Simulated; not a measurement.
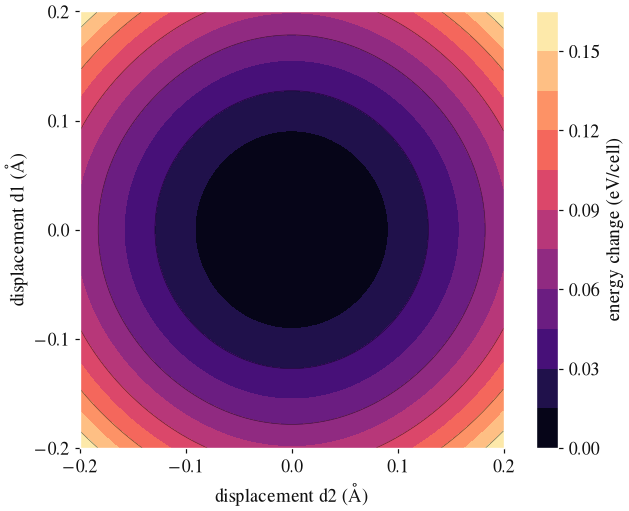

The picture above shows the map of the energy change over displacement d2 and displacement d1.

Computed with an electronic-structure code: one atom of a crystal moved over a plane, all else fixed, by plane-wave density functional theory with PAW datasets, free energies less that of the undisturbed cell, pressure positive in compression. Level: r2SCAN, no spin polarisation.

> For which of these solids was it computed?
A. YS, Fm-3m (No. 225), 20.7 Å³/atom, moved atom 1, direction 1 [0.70711, 0.70711, 0.0], direction 2 [0.0, 0.0, 1.0]
B. BaZrO₃, Pm-3m (No. 221), 14.6 Å³/atom, moved atom 3, direction 1 [0.70711, 0.70711, 0.0], direction 2 [0.0, 0.0, 1.0]
C. CdAu, Pm-3m (No. 221), 18.6 Å³/atom, moved atom 1, direction 1 [0.70711, 0.70711, 0.0], direction 2 [0.0, 0.0, 1.0]

C, CdAu: energy change from 0.0000 eV/cell to 0.1643 eV/cell. The others give: BaZrO₃, energy change from 0.0000 eV/cell to 0.2240 eV/cell; YS, energy change from 0.0000 eV/cell to 0.3131 eV/cell.

For BaZrO₃, limits of the calculation: reference crystal is not relaxed.

For CdAu, limits of the calculation: reference crystal is not relaxed.

For YS, limits of the calculation: no spin polarisation, a magnetic state may lie lower; reference crystal is not relaxed.

Cost: 27 of the runs behind this (r2SCAN single point; inputs of 2 to 5 atoms) took 6.9 s to 1.8 min of wall time each (median 37 s), on one thread of various AMD EPYC and Arm Neoverse processors. Launch command: `dft run input.yaml --threads 1 --pin off --max-ram 2560MiB --backend cpu --events-out ev --progress --plain --runs-dir out`. The hosts were shared, and the program was a development build.
